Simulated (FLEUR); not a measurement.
**Energy of K2S along an even scaling of the cell**

System: K2S (Fm-3m, 3 atoms in the cell).
Method: Kohn-Sham DFT of a periodic cell, PBEsol, all-electron, no spin polarisation (FLEUR MaX-R8.1 (later development tree)).

The 7 runs differ only in the geometry, by an even scaling of the cell at fixed fractional positions. The structure derives from a Materials Project entry.

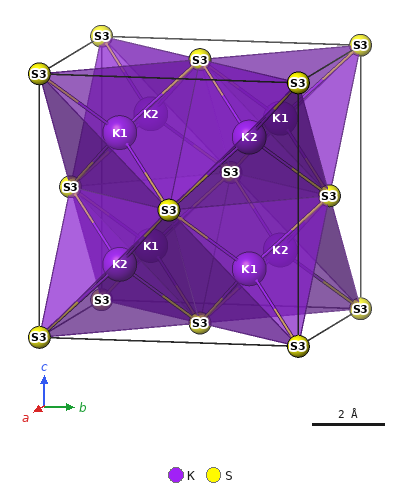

Figure 1. The structure of run 4 (polyhedral view of the cell 4 times as large as that of the calculation, set on its symmetry axes, seen slightly off an axis; polyhedra are completed across the faces of the cell; atoms are numbered from 1 in the order of the input). An atom can appear more than once, as a periodic image.

## Input of run 4
```
<?xml version="1.0" encoding="UTF-8" standalone="no"?>
<fleurInput fleurInputVersion="0.39">
   <comment>
      K2S                                                                                                 
   </comment>
   <calculationSetup>
      <cutoffs Kmax="4.1" Gmax="12.7" GmaxXC="12.7" numbands="0"/>
      <scfLoop itmax="60" minDistance="0.00001" maxIterBroyd="15" imix="Anderson" alpha="0.05" precondParam="0.0" spinf="2.0" sdNocoIR="T"/>
      <coreElectrons ctail="T" frcor="F" kcrel="0" coretail_lmax="0"/>
      <xcFunctional name="PBEs" relativisticCorrections="F"/>
      <magnetism jspins="1"/>
      <soc l_soc="F" theta="0.0" phi="0.0" spav="F"/>
      <expertModes spex="0" secvar="F"/>
      <geometryOptimization l_f="F" forcealpha="1.0" forcemix="BFGS" epsdisp="0.00001" epsforce="0.00001"/>
      <ldaU l_linMix="F" mixParam="0.05" spinf="1.0"/>
   </calculationSetup>
   <cell>
      <bzIntegration valenceElectrons="24.0" mode="hist" fermiSmearingEnergy="0.00183747">
         <kPointListSelection listName="default-1"/>
         <!-- k-points included here -->
         <xi:include xmlns:xi="http://www.w3.org/2001/XInclude" href="kpts.xml"> </xi:include>
      </bzIntegration>
      <!-- symmetry operations included here -->
      <xi:include xmlns:xi="http://www.w3.org/2001/XInclude" href="sym.xml"> </xi:include>
      <bulkLattice scale="1.0">
         <bravaisMatrix>
            <row-1>    0.0000000000000000     7.0051003423292606     7.0051003423292606</row-1>
            <row-2>    7.0051003423292606     0.0000000000000000     7.0051003423292606</row-2>
            <row-3>    7.0051003423292606     7.0051003423292606     0.0000000000000000</row-3>
         </bravaisMatrix>
      </bulkLattice>
   </cell>
   <atomSpecies>
      <species name="Potassium (K)" element="K" atomicNumber="19">
         <mtSphere radius="2.66" gridPoints="879" logIncrement="0.014"/>
         <atomicCutoffs lmax="10" lnonsphr="10"/>
         <electronConfig flipSpins="F">
            <coreConfig>(1s1/2) (2s1/2) (2p1/2) (2p3/2)</coreConfig>
            <valenceConfig>(3s1/2) (3p1/2) (3p3/2) (4s1/2)</valenceConfig>
            <stateOccupation state="(4s1/2)" spinUp="0.500000" spinDown="0.500000"/>
         </electronConfig>
         <energyParameters s="4" p="3" d="3" f="4"/>
         <lo type="SCLO" l="0" n="3" eDeriv="0"/>
         <lo type="HELO" l="1" n="4" eDeriv="0"/>
         <lo type="HELO" l="1" n="4" eDeriv="1"/>
         <lo type="SCLO" l="2" n="3" eDeriv="2"/>
         <lo type="SCLO" l="3" n="4" eDeriv="2"/>
      </species>
      <species name="Sulfur (S)" element="S" atomicNumber="16">
         <mtSphere radius="2.55" gridPoints="879" logIncrement="0.013"/>
         <atomicCutoffs lmax="10" lnonsphr="10"/>
         <electronConfig flipSpins="F">
            <coreConfig>(1s1/2) (2s1/2) (2p1/2) (2p3/2)</coreConfig>
            <valenceConfig>(3s1/2) (3p1/2) (3p3/2)</valenceConfig>
            <stateOccupation state="(3p1/2)" spinUp="0.666667" spinDown="0.666667"/>
            <stateOccupation state="(3p3/2)" spinUp="1.333333" spinDown="1.333333"/>
         </electronConfig>
         <energyParameters s="3" p="3" d="3" f="4"/>
         <lo type="SCLO" l="0" n="3" eDeriv="2"/>
         <lo type="SCLO" l="1" n="3" eDeriv="2"/>
         <lo type="SCLO" l="2" n="3" eDeriv="2"/>
         <lo type="SCLO" l="3" n="4" eDeriv="2"/>
      </species>
   </atomSpecies>
   <atomGroups>
      <atomGroup species="Potassium (K)">
         <relPos label="                   1">1.000/4.000 1.000/4.000 1.000/4.000</relPos>
         <relPos label="                   2">-1.000/4.000 -1.000/4.000 -1.000/4.000</relPos>
         <force calculate="T" relaxXYZ="TTT"/>
      </atomGroup>
      <atomGroup species="Sulfur (S)">
         <relPos label="                   3">.0000000000 .0000000000 .0000000000</relPos>
         <force calculate="T" relaxXYZ="TTT"/>
      </atomGroup>
   </atomGroups>
   <output dos="F" band="F" slice="F">
      <checks vchk="F" cdinf="F"/>
      <bandDOS minEnergy="-.5*Htr" maxEnergy="0.5*Htr" sigma="0.015" storeEVData="T"/>
      <vacuumDOS vacdos="F" integ="F" star="F" nstars="0" locx1="0.0" locy1="0.0" locx2="0.0" locy2="0.0" nstm="0" tworkf="0.0"/>
      <unfoldingBand unfoldBand="F" supercellX="1" supercellY="1" supercellZ="1"/>
      <plotting iplot="0" polar="F">
         <plot TwoD="T" vec1="  1.0  0.0  0.0" vec2="  0.0  1.0  0.0" vec3="  0.0  0.0  1.0" zero="  0.0  0.0  0.0" file="plot"/>
      </plotting>
      <chargeDensitySlicing numkpt="0" minEigenval="0.0" maxEigenval="0.0" nnne="0" pallst="F"/>
      <specialOutput eonly="F"/>
      <moessbauerParams electricFieldGradient="T" isomerShift="T" coreHyperfine="T" valenceHyperfine="T"/>
      <magneticCircularDichroism mcd="F" energyLo="-10.0" energyUp="0.0"/>
   </output>
  <!-- We include the file relax.xml here to enable relaxations (see documentation) -->
  <xi:include xmlns:xi="http://www.w3.org/2001/XInclude" href="relax.xml"> <xi:fallback/> </xi:include>
</fleurInput>
```

Command:
```bash
inpgen -f crystal.txt -profile fastHighL; mpirun -n 4 fleur_MPI -pe_per_kpt 1
```

Run 2 has the same physical settings and fractional positions; its lattice vectors (Å) are:
```
   0.000000    3.656840    3.656840
   3.656840    0.000000    3.656840
   3.656840    3.656840    0.000000
```

## Results, with one run withheld

| run | volume per atom (Å³) | free energy per atom, from the lowest run given (meV) | gap on the mesh (eV) |
| --- | --- | --- | --- |
| 1 | 31.921 | 1.70 | 2.42 |
| 2 | 32.601 | ? | ? |
| 3 | 33.280 | 0.00 | 2.32 |
| 4 | 33.959 | 1.72 | 2.27 |
| 5 | 34.638 | 4.92 | 2.23 |
| 6 | 35.317 | 9.44 | 2.18 |
| 7 | 35.997 | 15.13 | 2.14 |

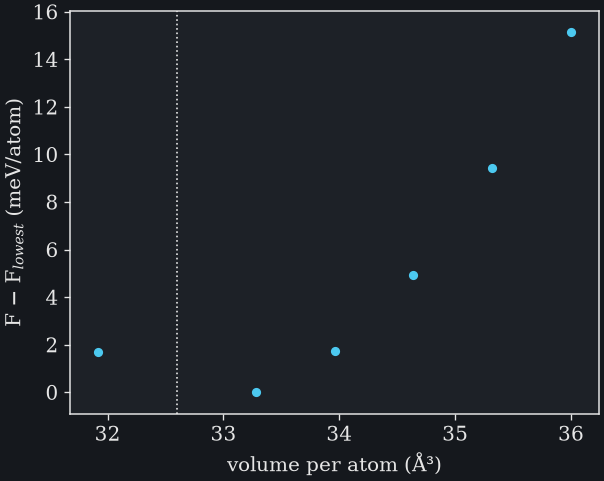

Figure 2. Free energy per atom of the runs given; the dotted line marks run 2.

Fit the runs given and predict run 2.

A cubic polynomial in V^(−2/3) (the Birch–Murnaghan form), fitted to the 6 runs given, misses them by under 0.01 meV per atom. With x = V^(−2/3) − 0.09502 Å⁻², it reads F = 2.4434 − 2285.2 x + 4.7965e+05 x² + 1.3271e+06 x³ (meV per atom). At run 2 it gives −0.08 meV per atom, and the run itself gives −0.07. The fit has its minimum at 32.908 Å³ per atom, where V d²F/dV² gives 20.1 GPa: the bulk modulus at this level, since symmetry fixes the shape and the positions. The gap on the mesh goes, without turning, from 2.42 eV in run 1 to 2.14 eV in run 7; run 2 has 2.37 eV. These are gaps of this functional on this mesh, which can miss the band edges; they aren't the measured gap.

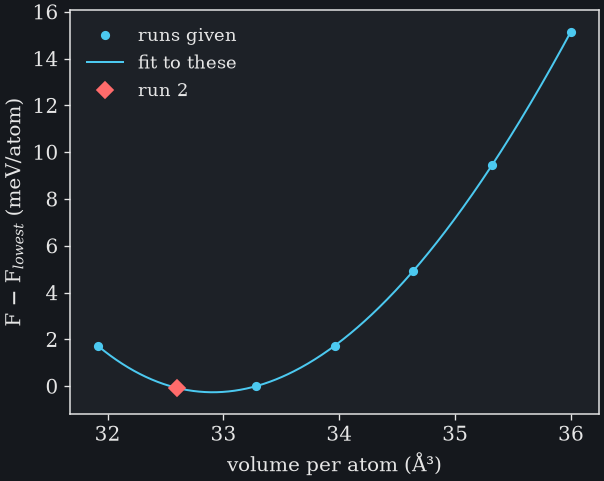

Figure 3. The fit and the withheld run.

## Output (run 2)
```
Welcome to FLEUR        (www.flapw.de)
      MaX-Release 8.1          (www.max-centre.eu)

 ========== k-point set info ==========
 Selected k-point list: default-1
 k-point list type: mesh
 6 x 6 x 6
 Number of k points: 16

 ------------Calculation Setup---------------------------
 Number of MPI-tasks      :            4
 Number of PE/node        :            4
 Number of OMP-threads    :            1
 Using exactly            1  PE per kpt
 k-points in parallel     :            4
 pe's per k-point         :            1
 No of k-point loops      :            4
 Using exactly            1  PE per kpt
 Using exactly            1  PE per kpt
 Using exactly            1  PE per kpt
 Eigenvalue solver        :       lapack
 Number of basis functions:          883
 Approximate size of matrices (H+S) per k-point:         0.012 GB
 --------------------------------------------------------

 Iteration:     1   Distance:       6.16471967 me/bohr^3

 Iteration:     2   Distance:       5.33514128 me/bohr^3

 Iteration:     3   Distance:       2.06539283 me/bohr^3

 Iteration:     4   Distance:       2.35001844 me/bohr^3

 Iteration:     5   Distance:       0.51176772 me/bohr^3

 Iteration:     6   Distance:       0.39672505 me/bohr^3

 Iteration:     7   Distance:       0.06340905 me/bohr^3

 Iteration:     8   Distance:       0.02378284 me/bohr^3

 Iteration:     9   Distance:       0.02975446 me/bohr^3

 Iteration:    10   Distance:       0.00223436 me/bohr^3

 Iteration:    11   Distance:       0.00233690 me/bohr^3

 Iteration:    12   Distance:       0.00016181 me/bohr^3

 Iteration:    13   Distance:       0.00014491 me/bohr^3

 Iteration:    14   Distance:       0.00007789 me/bohr^3

 Iteration:    15   Distance:       0.00000707 me/bohr^3

 ********************************************************************
 Run finished successfully
 Stop message:
   all done
 ********************************************************************
```

Wall times with 3 atoms in the input: PBEsol single point, 32 s; PBEsol equation of state (6 runs), 28 to 36 s each. They ran on 4 MPI ranks of Arm Neoverse V1. Each time covers all that its run computed. The hosts were shared, so the times are rough.
